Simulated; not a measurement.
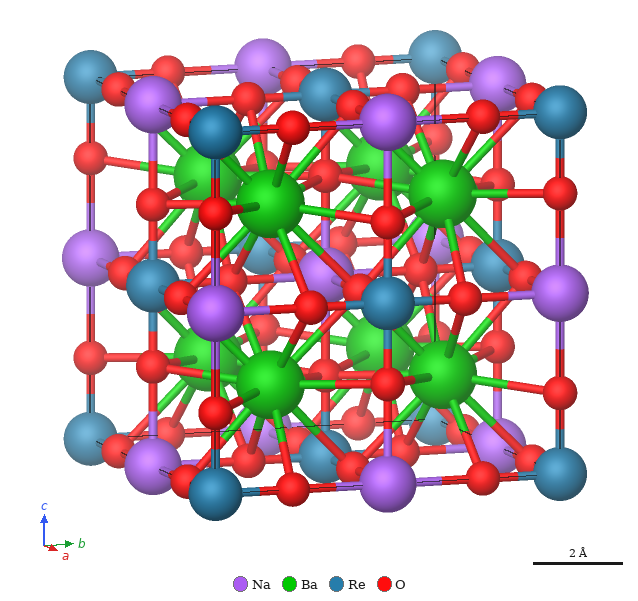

Crystal structure, ball-and-stick style, seen slightly off an axis. One conventional unit cell is framed, with atoms on its boundary repeated. Cell: a = 8.31 Å, b = 8.31 Å, c = 8.31 Å, α = 90.00°, β = 90.00°, γ = 90.00°.

Provenance: a structure as deposited in the Crystallography Open Database, scaled to 101.2 % of the listed volume; not relaxed. The program was used for an electronic-structure calculation on it.

What is this?

Its composition is Ba$_{2}$NaReO$_{6}$. It is face-centred cubic, space group Fm-3m (No. 225). Among the common structure types it is double perovskite (elpasolite, K₂NaAlF₆ type). The cell has 40 atoms, namely 8 Ba, 4 Na, 4 Re, 24 O. Na is coordinated by six O in an octahedral arrangement at about 2.3 Å. Ba is coordinated by twelve O at about 2.9 Å. Each Re atom is coordinated by six O in an octahedral arrangement at about 1.9 Å. Each O has four Ba, one Na and one Re in a distorted octahedral arrangement (about 2.9 Å to Ba, 2.3 Å to Na, 1.9 Å to Re). With all bonds counted the structure is a three-dimensional framework. Leaving out the bonds to Ba and Na, what remains is separate ReO6 groups.

Run with an electronic-structure code, DFT, PAW plane waves, PBE and these settings: an energy cutoff of 420 eV, k-points about 0.22 Å⁻¹ apart, Fermi-Dirac smearing of 0.022 eV, no spin polarisation.

Metal or not?

A semiconductor at this level, with a gap of 2.17 eV on the k-mesh.

What are the atomic charges by Bader's partition?

Ba +1.59 e; Na +0.86 e; Re +3.00 e; O -1.17 e.

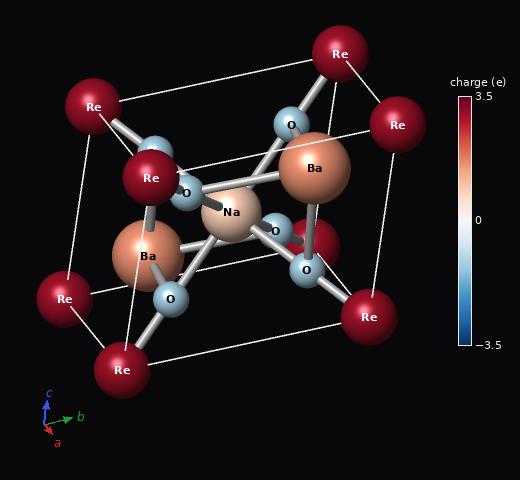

The atoms coloured by those charges. The run's cell of 10 atoms is drawn, so axes and origin can differ from the first picture.

Does this geometry sit at a stationary point of the energy?

No. The largest force is 1.02 eV/Å, on O. The pressure is 5.2 GPa, so the cell would expand.

Time and hardware: the run behind this (10 atoms in its input) needed 85 s of wall time on one thread (processor not recorded). The program was a development build.
